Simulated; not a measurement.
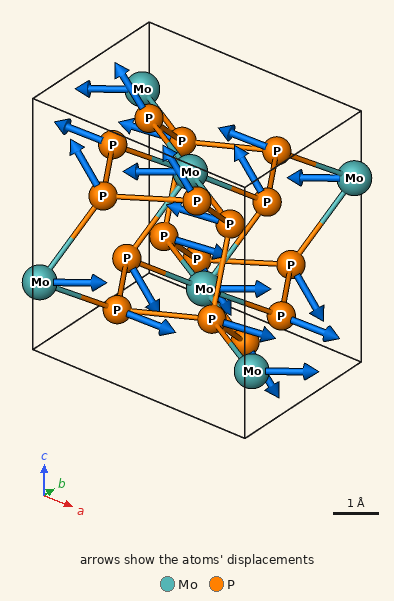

The lowest optical mode of a crystal of MoP4, space group C2/c (No. 15), at the zone centre. The blue arrows are the displacements of the atoms (eigenvector over the root of the mass), of arbitrary overall length and sign. The picture is a ball-and-stick view of the conventional cell (2 times the calculation's cell), seen slightly off an axis. Lengths and directions refer to the drawn axes.

The calculation used DFT LDA, scalar-relativistic, plane waves, PAW.

Input file:
```yaml
crystal:
  lattice:
    - [2.6352697511, -5.5273830918, 0.004855513]
    - [2.6352697511, 5.5273830918, 0.004855513]
    - [-2.0251786338, 0.0, 5.3845186286]
  atoms:
    - { symbol: Mo, position: [0.9416730457, 0.0583269543, 0.25] }
    - { symbol: Mo, position: [0.0583269543, 0.9416730457, 0.75] }
    - { symbol: P, position: [0.1832376847, 0.3739932202, 0.6817632952] }
    - { symbol: P, position: [0.6260067798, 0.8167623153, 0.8182367048] }
    - { symbol: P, position: [0.8167623153, 0.6260067798, 0.3182367048] }
    - { symbol: P, position: [0.3739932202, 0.1832376847, 0.1817632952] }
    - { symbol: P, position: [0.0566103148, 0.4973718101, 0.1899550103] }
    - { symbol: P, position: [0.5026281899, 0.9433896852, 0.3100449897] }
    - { symbol: P, position: [0.9433896852, 0.5026281899, 0.8100449897] }
    - { symbol: P, position: [0.4973718101, 0.0566103148, 0.6899550103] }
basis:
  ecutwfc: 420
kpoints:
  mp_grid: { grid: [8, 8, 8] }
hamiltonian:
  xc: lda
scf:
  occupations: { method: fermi_dirac, width: 0.15 }
output:
  eigenvalues: true
phonons:
  method: dfpt
  eigenvectors: true
```

Launched with:
```bash
dft run input.yaml --threads 4 --pin off --max-ram 12288MiB --backend cpu --events-out ev --progress --plain --runs-dir out
```

The frequencies depend somewhat on the k-mesh and the smearing.

Is the structure stable against all modes at this point?

Answer. Yes: this softest mode has a real frequency, and so have all others here. That speaks for this wave vector alone: the rest of the zone isn't judged here. This is the B_g mode at 149 cm⁻¹, the lowest optical level, Raman-active by symmetry. Atoms of one kind move against one another, with no net shift of any sublattice; it mainly bends the Mo–P, P–P bonds; the kinetic energy is shared as P 56 %, Mo 44 %.

Timing: the LDA phonon run behind this took 4.8 min of wall time on 4 threads of Intel Xeon 6975P-C (Granite Rapids), with a peak memory of 5.6 GiB. The host was shared, and the program was a development build.
